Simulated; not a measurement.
Input file:

```
crystal:
  lattice:
    - [3.784322, 0.0, 0.0]
    - [0.0, 3.784322, 0.0]
    - [0.0, 0.0, 3.784322]
  atoms:
    - { symbol: Pb, position: [0.0, 0.0, 0.0] }
    - { symbol: Se, position: [0.5, 0.5, 0.5] }
hamiltonian:
  xc: pbe
  pseudopotentials: { kind: paw }
kpoints:
  mp_grid: { grid: [7, 7, 7] }
scf:
  occupations: { method: gaussian, width: 0.016 }
output:
  forces: true
  stress: true
  eigenvalues: true
  write_density: true
  write_potential: true
  elf: true
  volumetric_format: npy
```

Launched as:

```sh
dft run input.yaml --threads 2 --pin off --max-ram 5632MiB --backend cpu --events-out ev --progress --plain --runs-dir out
```

Below, planes, directions and counts refer to the conventional cell (a = 3.78 Å, b = 3.78 Å, c = 3.78 Å, α = 90.00°, β = 90.00°, γ = 90.00°).

Space group Pm-3m; a cell that goes back to a database of computed crystals (as listed there, or changed since), not necessarily the ambient phase.

Computed with Kohn-Sham DFT of a periodic cell, PBE, built-in PAW.

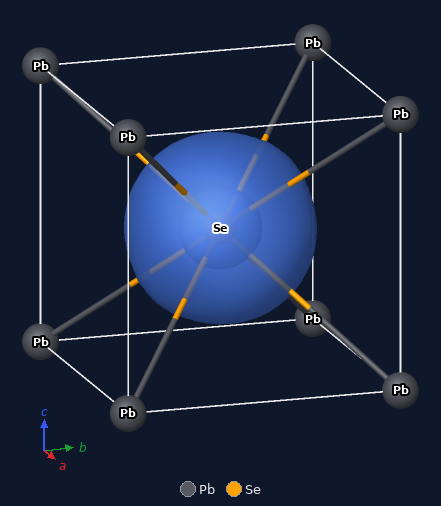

PbSe. Isosurface of the electron localisation function at 0.65 (blue), seen slightly off an axis. Only the valence region is drawn (cores and ρ < 0.01 e/Å³ removed). Sticks mark near contacts.

Question: Identify the bonds, lone pairs and shells in this picture.

Answer: The surface consists of one region wrapped around Se (its valence shell), counted in one cell of 2 atoms. Regions shared between cells count once. Along the contacts the grid gives the following. Pb–Se (3.28 Å): the ELF is about 0.20 at the midpoint.

The PBE single point behind this (2 atoms in its input) took 0.98 s of wall time on 2 threads of Arm Neoverse V2, with a peak memory of 0.31 GiB. The host was shared with other jobs. The program was a development build.
